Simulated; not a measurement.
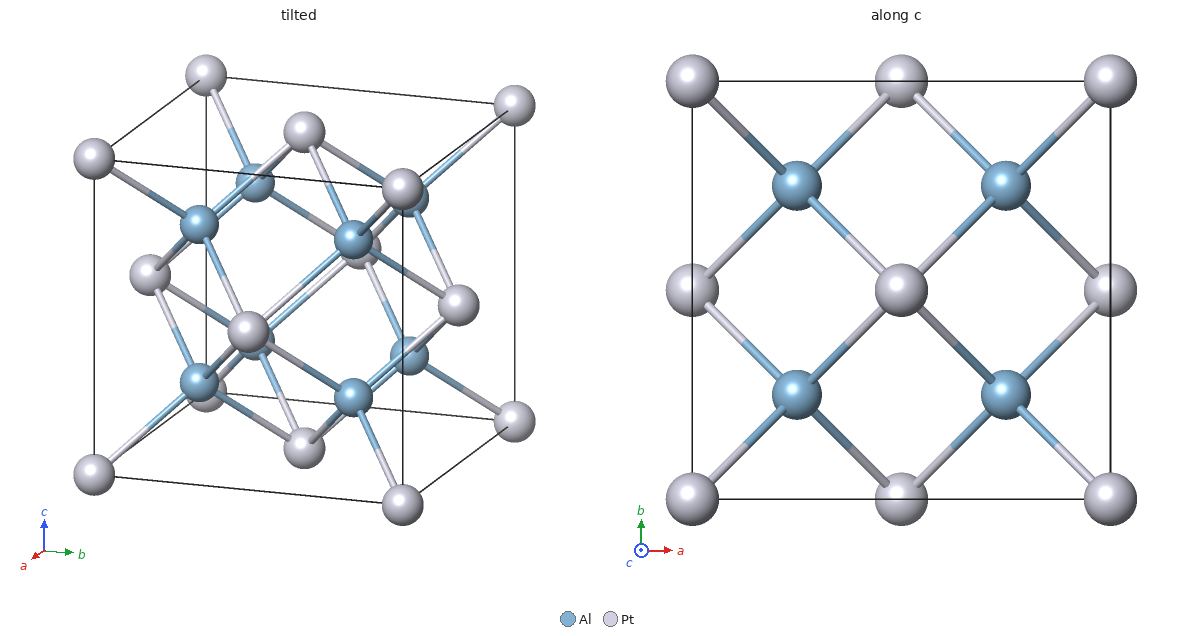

Drawn in the ball-and-stick manner and seen slightly off an axis and along the c axis. Atoms at the boundary of the conventional unit cell (the box) are drawn once for each face, edge or corner they touch.

Contacts drawn as bonds: Al–Pt up to 2.87 Å (cut-off distances).

> Read off the composition.

Al$_{2}$Pt. The cell holds 8 Al, 4 Pt, counting shared atoms by their share.

> To which structure type does it belong?

Fluorite (CaF₂ type).

> What is the topology of the bonding, in broad terms?

The bonds build a three-dimensional framework.

The structure comes from a structure as deposited in the Crystallography Open Database. Earlier steps of the study may have refined or changed the cell and positions. The program was used for an electronic-structure calculation on it.

Timing: the PBE single point behind this (3 atoms in its input) took 1.2 s on one thread of Intel Xeon at 2.7 GHz, with a peak memory of 0.32 GiB. The host was shared, and the program was a development build.
